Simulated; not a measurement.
Mn2SnO4, space group Imma (No. 74), a = 6.210 Å, b = 6.328 Å, c = 8.971 Å, α = 90.00°, β = 90.00°, γ = 90.00°

| site | Wyckoff | x | y | z |
| --- | --- | --- | --- | --- |
| Mn1 | 4e | 0.0000 | 0.2500 | 0.8614 |
| Mn2 | 4c | 0.7500 | 0.2500 | 0.2500 |
| Sn | 4b | 0.5000 | 0.5000 | 0.0000 |
| O1 | 8i | 0.2736 | 0.7500 | 0.9994 |
| O2 | 8h | 0.0000 | 0.0147 | 0.2721 |

The structure is a calculation's input; it may be strained or unrelaxed.

Describe the coordination of Sn.

Answer. SnO6: a slightly distorted octahedron (coordination number 6, S = 0.30; next best trigonal prism, S = 15.7). Bonds: 2 × Sn–O 2.05 Å and 4 × Sn–O 2.12 Å. The next neighbour, not counted, lies at 3.15 Å.

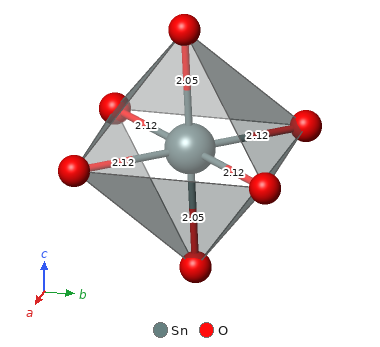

The polyhedron about Sn. The shape measure S (0 to 100) is the computed least-squares distance from an ideal polyhedron; S = 0 means ideal.

Run time: the PBE single point behind this (14 atoms in its input) took 3.2 min of wall time on 2 threads of Arm Neoverse V2, with a peak memory of 2.1 GiB. The host was shared, and the program was a development build.
